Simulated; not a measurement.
# LuBi (Fm-3m): convergence with wavefunction cutoff

Aim: find how far wavefunction cutoff must go before the results for LuBi settle, at PBE. This setting moves, with any that are tied to it; all else stays.

All numbers are computed with an electronic-structure code; they aren't measurements. Logs are shortened: lines on timing, memory, paths and dates and some standing lists are left out, and cuts for length are marked.

## 1. Starting point

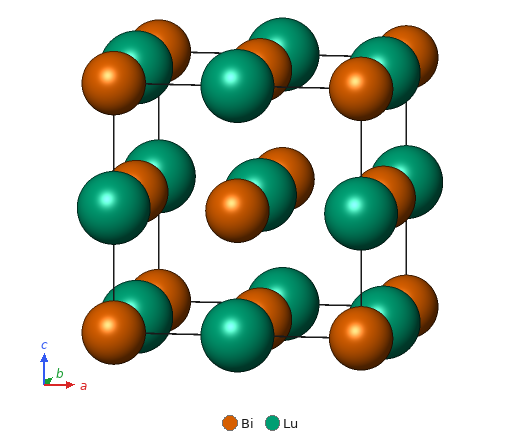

The structure, seen slightly off an axis (bismuth orange, lutetium teal).

The cell comes from a database or a generator and needn't be the stable form of this composition.

## 2. With wavefunction cutoff 400 eV

input.yaml

```yaml
crystal:
  lattice:
    - [0.0, 3.1019669897, 3.1019669897]
    - [3.1019669897, 0.0, 3.1019669897]
    - [3.1019669897, 3.1019669897, 0.0]
  atoms:
    - { symbol: Bi, position: [0.0, 0.0, 0.0] }
    - { symbol: Lu, position: [0.5, 0.5, 0.5] }
hamiltonian:
  xc: pbe
  pseudopotentials: { kind: nc }
kpoints:
  mp_grid: { grid: [6, 6, 6] }
scf:
  occupations: { method: gaussian, width: 0.1 }
output:
  forces: true
  stress: true
  eigenvalues: true
basis:
  ecutwfc: "400 eV"
```

Potentials or basis: NC with PseudoDojo standard (PBE files).

Started as:

```bash
$ dft run input.yaml --threads 2 --pin off --max-ram 5632MiB --backend cpu --events-out ev --progress --plain --runs-dir out
```

It took 1.9 s on 2 threads of Arm Neoverse V1, shared host; peak memory 0.26 GiB.

Results:

| Item | Value |
| --- | --- |
| Free energy | -8775.4111 eV |
| Pressure | -42.8 GPa |
| Band gap on the k mesh | none (metal or under the smearing width) |

## 3. With wavefunction cutoff 500 eV

input.yaml, as its differences from that of step 2:

```diff
@@ -20,2 +20,2 @@
 basis:
-  ecutwfc: "400 eV"
+  ecutwfc: "500 eV"
```

Potentials or basis: NC with PseudoDojo standard (PBE files).

Started as:

```bash
$ dft run input.yaml --threads 2 --pin off --max-ram 5632MiB --backend cpu --events-out ev --progress --plain --runs-dir out
```

Run time: 3.1 s. Hardware: 2 threads of Arm Neoverse V1, shared host; peak memory 0.28 GiB.

Results:

* Free energy: -8934.6853 eV
* Pressure: -17.2 GPa
* Band gap on the k mesh: none (metal or under the smearing width)

## 4. With wavefunction cutoff 600 eV

input.yaml, as its differences from that of step 3:

```diff
@@ -20,2 +20,2 @@
 basis:
-  ecutwfc: "500 eV"
+  ecutwfc: "600 eV"
```

Started as:

```bash
$ dft run input.yaml --threads 2 --pin off --max-ram 5632MiB --backend cpu --events-out ev --progress --plain --runs-dir out
```

Wall time 2.7 s (2 threads of Arm Neoverse V1, shared host); peak memory 0.3 GiB.

What came out:

* Free energy: -9094.4636 eV
* Pressure: -8.2 GPa
* Band gap on the k mesh: none (metal or under the smearing width)

## 5. With wavefunction cutoff 700 eV

input.yaml, as its differences from that of step 4:

```diff
@@ -20,2 +20,2 @@
 basis:
-  ecutwfc: "600 eV"
+  ecutwfc: "700 eV"
```

Started as:

```bash
$ dft run input.yaml --threads 2 --pin off --max-ram 5632MiB --backend cpu --events-out ev --progress --plain --runs-dir out
```

Wall time 2.1 s (2 threads of Arm Neoverse V1, shared host); peak memory 0.32 GiB.

What came out:

| Property | Result |
| --- | --- |
| Free energy | -9189.6119 eV |
| Pressure | -2.0 GPa |
| Band gap on the k mesh | none (metal or under the smearing width) |

## 6. With wavefunction cutoff 850 eV

input.yaml, as its differences from that of step 5:

```diff
@@ -20,2 +20,2 @@
 basis:
-  ecutwfc: "700 eV"
+  ecutwfc: "850 eV"
```

Potentials or basis: NC with PseudoDojo standard (PBE files).

Started as:

```bash
$ dft run input.yaml --threads 2 --pin off --max-ram 5632MiB --backend cpu --events-out ev --progress --plain --runs-dir out
```

It took 2.2 s on 2 threads of Arm Neoverse V1, shared host; peak memory 0.36 GiB.

Results (log left out):

```
Free energy            : -9251.7120 eV
Pressure               : 0.2 GPa
Band gap on the k mesh : none (metal or under the smearing width)
```

## 7. With wavefunction cutoff 1000 eV

input.yaml, as its differences from that of step 6:

```diff
@@ -20,2 +20,2 @@
 basis:
-  ecutwfc: "850 eV"
+  ecutwfc: "1000 eV"
```

Started as:

```bash
$ dft run input.yaml --threads 2 --pin off --max-ram 5632MiB --backend cpu --events-out ev --progress --plain --runs-dir out
```

Wall time 2.8 s (2 threads of Arm Neoverse V1, shared host); peak memory 0.39 GiB.

Results (log left out):

| Quantity | Value |
| --- | --- |
| Free energy | -9266.4417 eV |
| Pressure | 0.8 GPa |
| Band gap on the k mesh | none (metal or under the smearing width) |

## 8. With wavefunction cutoff 1200 eV

input.yaml, as its differences from that of step 7:

```diff
@@ -20,2 +20,2 @@
 basis:
-  ecutwfc: "1000 eV"
+  ecutwfc: "1200 eV"
```

Started as:

```bash
$ dft run input.yaml --threads 2 --pin off --max-ram 5632MiB --backend cpu --events-out ev --progress --plain --runs-dir out
```

It took 3.8 s on 2 threads of Arm Neoverse V1, shared host; peak memory 0.43 GiB.

It converged, with:

| Item | Value |
| --- | --- |
| Free energy | -9268.3636 eV |
| Pressure | 1.0 GPa |
| Band gap on the k mesh | none (metal or under the smearing width) |

## 9. With wavefunction cutoff 1400 eV

input.yaml, as its differences from that of step 8:

```diff
@@ -20,2 +20,2 @@
 basis:
-  ecutwfc: "1200 eV"
+  ecutwfc: "1400 eV"
```

Potentials or basis: NC with PseudoDojo standard (PBE files).

Started as:

```bash
$ dft run input.yaml --threads 2 --pin off --max-ram 5632MiB --backend cpu --events-out ev --progress --plain --runs-dir out
```

It took 4.8 s on 2 threads of Arm Neoverse V1, shared host; peak memory 0.48 GiB.

The run converged. Its results:

```
Free energy            : -9268.3879 eV
Pressure               : 1.0 GPa
Band gap on the k mesh : none (metal or under the smearing width)
```

## 10. With wavefunction cutoff 1700 eV

input.yaml, as its differences from that of step 9:

```diff
@@ -20,2 +20,2 @@
 basis:
-  ecutwfc: "1400 eV"
+  ecutwfc: "1700 eV"
```

Potentials or basis: NC with PseudoDojo standard (PBE files).

Started as:

```bash
$ dft run input.yaml --threads 2 --pin off --max-ram 5632MiB --backend cpu --events-out ev --progress --plain --runs-dir out
```

The log of the run:

```text
Warning: RAYON_NUM_THREADS=2 ignored (pool sized by the plan → 2); use --threads N
Engine: dft, aarch64-unknown-linux-gnu
Pseudopotentials: kind: nc
Pseudopotential: Bi, nc, valence charge 15, recommended cutoff 897.975746 eV (normal), Bi.nc.paw
Pseudopotential: Lu, nc, valence charge 25, recommended cutoff 1360.569312 eV (normal), Lu.nc.paw (PseudoDojo's, or run here from an input of PseudoDojo's: the run reads no file of this project's for it)
Functional definition: PBE
  parameter kappa = 0.804
  parameter beta = 0.06672455060314922
  exchange = pbe_x(kappa = kappa, mu = beta*pi^2/3)
  correlation = pbe_c(beta = beta)
Crystal: 2 atoms, lattice volume = 59.695 Å³
Basis set: ecut = 1700 eV, 9505 PW (Γ), exchange–correlation on 120×120×120 points (8 copies of the dense FFT grid, shifted against one another)
Bands: 24, of which v1, the nominal top of the filled ones, is band 20 counted from 1 (19 counted from 0)
Symmetry: 48 space group operations
Space group: Fm-3m (ITA 225), of the structure as read, at distance tolerance 3.9e-5 Å
k-points: 16 of 216
Non-local potential: Bi, projectors of the file, l = 0: 3, l = 1: 3, l = 2: 2, l = 3: 1
Non-local potential: Lu, projectors of the file, l = 0: 2, l = 1: 2, l = 2: 2, l = 3: 2
Initial density: superposition of atomic densities (chi_scale 0.1, normalization cell, long waves kept (reshape's long-wave potential 0.00 eV rms))
Initial wavefunctions: pseudopotential atomic-orbital guess
Functional: x = pbe(κ = 0.804, μ = 0.2195149727645171), c = pbe(β = 0.06672455060314922)
SCF iter   1: F=—  HF=-9268.969310 eV  |F-HF|=—  |Δ(HF+E_count)|=         —  Δρ=4.91e-2  dr2=1.73e0  ethr=3.10e-3  ⟨swp⟩=10.3  Hψ=2389  notcnv=0
preconditioner: auto → none  [insulator: Δε(μ)=0.409 eV  Ē_g=15.710 eV  σ=0.100 eV  W_gap=0.51  n_scr=14 (ndim 8)  ℏωp=29.6 eV  f_vac=0.000  D(μ)=0.69/eV (n_scr^D=0)  ε∞_Penn≈4.6]
SCF iter   2: F=—  HF=-9268.453769 eV  |F-HF|=—  |Δ(HF+E_count)|=   5.16e-1  Δρ=2.04e-2  dr2=2.68e-1  ethr=3.10e-3  ⟨swp⟩=5.9  Hψ=1268  notcnv=0  defer=1
SCF iter   3: F=—  HF=-9268.386030 eV  |F-HF|=—  |Δ(HF+E_count)|=   6.77e-2  Δρ=8.48e-3  dr2=2.45e-2  ethr=6.69e-4  ⟨swp⟩=6.0  Hψ=1229  notcnv=0  defer=1
SCF iter   4: F=—  HF=-9268.389405 eV  |F-HF|=—  |Δ(HF+E_count)|=   3.38e-3  Δρ=2.33e-3  dr2=1.38e-3  ethr=6.13e-5  ⟨swp⟩=3.8  Hψ=1077  notcnv=0  defer=1
SCF iter   5: F=—  HF=-9268.389003 eV  |F-HF|=—  |Δ(HF+E_count)|=   4.02e-4  Δρ=5.48e-4  dr2=5.52e-5  ethr=3.46e-6  ⟨swp⟩=3.8  Hψ=990  notcnv=0  defer=1
SCF iter   6: F=—  HF=-9268.388419 eV  |F-HF|=—  |Δ(HF+E_count)|=   5.84e-4  Δρ=1.48e-4  dr2=6.47e-6  ethr=1.38e-7  ⟨swp⟩=4.3  Hψ=1069  notcnv=0  defer=1
SCF iter   7: F=—  HF=-9268.388416 eV  |F-HF|=—  |Δ(HF+E_count)|=   2.66e-6  Δρ=3.38e-5  dr2=2.96e-7  ethr=1.62e-8  ⟨swp⟩=4.1  Hψ=837  notcnv=0  defer=1
SCF iter   8: F=-9268.388416 eV  HF=-9268.388416 eV  |F-HF|=3.02e-9  |Δ(HF+E_count)|=   5.55e-8  Δρ=4.81e-6  dr2=5.11e-9  ethr=2.50e-10  ⟨swp⟩=14.6  Hψ=3022  notcnv=0
SCF 1 converged in 8 iterations: F = -9268.388416 eV  dr2 = 5.11e-9
SCF converged after 8 iterations
Free energy (F): -9268.388416 eV
Harris-Foulkes:  -9268.388416 eV  (|F-HF|=3.02e-9)
Internal energy: -9268.386024 eV  (E = F + TS)
E sigma→0 (E₀):  -9268.387220 eV
Entropy (-TS):   -0.002392 eV (-1.196 meV/atom)
Fermi energy:    13.125787 eV
--- Per-component energies (eV) ---
  E_band       = -82.155224
  E_kinetic    = 5307.156382
  E_local      = -8171.280127  (includes V_loc(G=0)·N_el)
  E_nonlocal   = -1939.461726
  E_hartree    = 2943.392044
  E_xc         = -1936.974190
  E_vxc        = -1165.359248  (∫ρ·V_xc dr)
  E_ewald      = -5471.218408
  E_smearing   = -0.002392  (= −TS)
  E_closure    = 0.000000  (closes the sum)
  Σ components = -9268.388416   (vs F -9268.388416, Δ=0.00e0)
--- Forces (eV/Å), atoms counted from 1 ---
  atom   1  Bi    -0.00000000     0.00000000     0.00000000
  atom   2  Lu     0.00000000    -0.00000000    -0.00000000
  max |Σ_I F_I| component: 2.02e-27 eV/Å
--- Stress (GPa, compression-positive) ---
        0.983683      -0.000000      -0.000000
       -0.000000       0.983683      -0.000000
       -0.000000      -0.000000       0.983683
  P = ⅓ Tr σ = 0.9837 GPa (9.837 kbar)
--- Band table (eV; the first three rows and the last of 16) ---
  k-point 0: bands = ["-43.7145", "-14.3298", "-14.3298", "-14.3298", "-8.8328", "-8.8328", "-8.7734", "-8.7734", "-8.7734", "1.6489", "7.6800", "7.7000", "7.7000", "7.7000", "7.7205", "7.7205", "7.7205", "14.1847", "14.1847", "14.1847", "14.4597", "14.4597", "14.4597", "15.2439"]
  k-point 1: bands = ["-43.7143", "-14.3423", "-14.3344", "-14.3344", "-8.8240", "-8.8240", "-8.7713", "-8.7702", "-8.7702", "1.9054", "7.6827", "7.6990", "7.7071", "7.7071", "7.7172", "7.7172", "7.7207", "11.6376", "12.8967", "12.8967", "14.6650", "14.8577", "14.8577", "16.8315"]
  k-point 2: bands = ["-43.7139", "-14.3670", "-14.3435", "-14.3435", "-8.8066", "-8.8066", "-8.7671", "-8.7637", "-8.7637", "2.5232", "7.6879", "7.7069", "7.7102", "7.7102", "7.7212", "7.7235", "7.7235", "9.3811", "11.8493", "11.8493", "15.0225", "15.5902", "15.5902", "17.8415"]
  k-point 15: bands = ["-43.7135", "-14.3627", "-14.3536", "-14.3515", "-8.8320", "-8.8096", "-8.7730", "-8.7579", "-8.7512", "2.8942", "7.6951", "7.6985", "7.7027", "7.7058", "7.7223", "7.7243", "7.7337", "10.1757", "10.8935", "11.0444", "14.6757", "15.4256", "16.3684", "16.8796"]
```

Wall time 6.1 s (2 threads of Arm Neoverse V1, shared host); peak memory 0.56 GiB.

What came out:

* Free energy: -9268.3884 eV
* Pressure: 1.0 GPa
* Band gap on the k mesh: none (metal or under the smearing width)

## 11. Summary

```tsv
wavefunction cutoff	energy less the tightest run, at zero smearing (meV/atom)	pressure (GPa)	SCF cycles	CPU time (s)	peak memory (GiB)
400 eV	246498.46	-42.78	13	3.5	0.26
500 eV	166856.21	-17.19	16	5.9	0.28
600 eV	86962.82	-8.21	11	5.2	0.3
700 eV	39388.27	-1.95	9	4	0.32
850 eV	8338.16	0.18	8	4.2	0.36
1000 eV	973.33	0.84	8	5.4	0.39
1200 eV	12.39	0.97	8	7.3	0.43
1400 eV	0.27	0.98	8	9.4	0.48
1700 eV	0.00	0.98	8	12	0.56
```

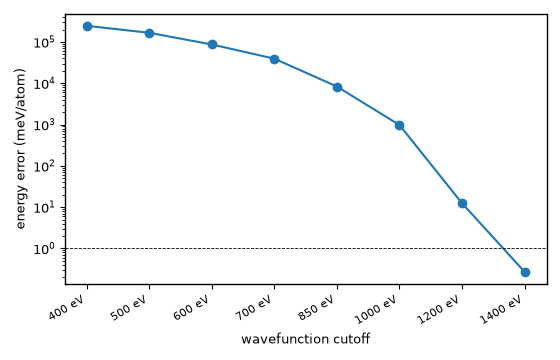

Size of the energy error against the tightest run, which is left out; errors under 0.01 meV/atom are drawn at 0.01, and the dashed line marks 1 meV/atom.

Against the tightest run, the energy stays within 1 meV/atom from 1400 eV on; the pressure stays within 0.1 GPa from 1200 eV on. The tightest run that finished is the yardstick and may itself not be fully converged.

Caveats: spin-orbit coupling is left out, which moves the levels of the heavy elements.
